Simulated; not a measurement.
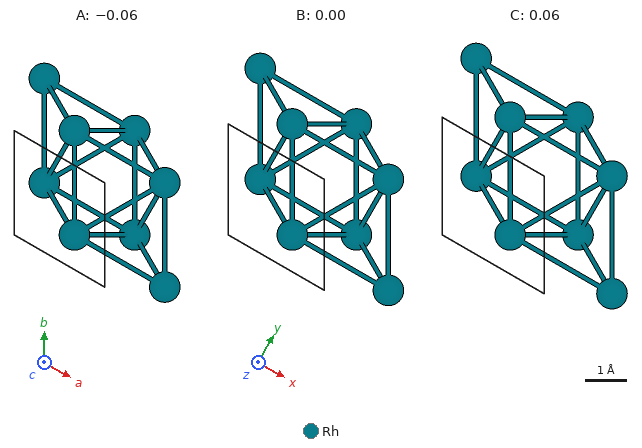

Crystalline Rh (P6_3/mmc): the cell is strained equally along x and y, with the atoms kept at their fractional coordinates. x, y and z are the Cartesian axes of the input. A ball-and-stick model of the cell of the calculation, repeated 2 × 2 × 1 with one cell outlined, seen along the c axis.

Level of theory: DFT PBE, scalar-relativistic, plane waves, PAW. (plane-wave cutoff 420 eV; k-point mesh 24 × 24 × 14; occupations gaussian; smearing width 0.15 eV; no spin polarisation). Energies (free energies at the smearing named) are counted from the relaxed crystal.

Order these geometries by energy, lowest first.

Answer. Lowest first: B (the strain 0.00, 0.0 meV/atom), C (the strain 0.06, 147.0 meV/atom), A (the strain −0.06, 232.0 meV/atom). Over the whole scan: the lowest computed point lies at the strain 0.00 (0.0 meV/atom). At the ends of the scan the energy is 232.0 meV/atom (−0.06) and 147.0 meV/atom (0.06). The curvature at zero strain, (1/V) d²E/dε², is about 1200 GPa; it is C₁₁ + C₂₂ + 2C₁₂ with clamped ions. The distortion keeps the space group P6_3/mmc. At the strain −0.06 the cell of the drawing goes a 2.725 → 2.561 Å, b 2.725 → 2.561 Å.

Cost: 10 of the runs behind this (PBE single point; inputs of 2 atoms) needed 6.6 to 12 s of wall time each (median 9 s), on one thread of Intel Xeon Gold 6455B (Sapphire Rapids). Launch command: `dft run input.yaml --threads 1 --pin off --max-ram 2560MiB --backend cpu --events-out ev --progress --plain --runs-dir out`. The hosts were shared, and the program was a development build.
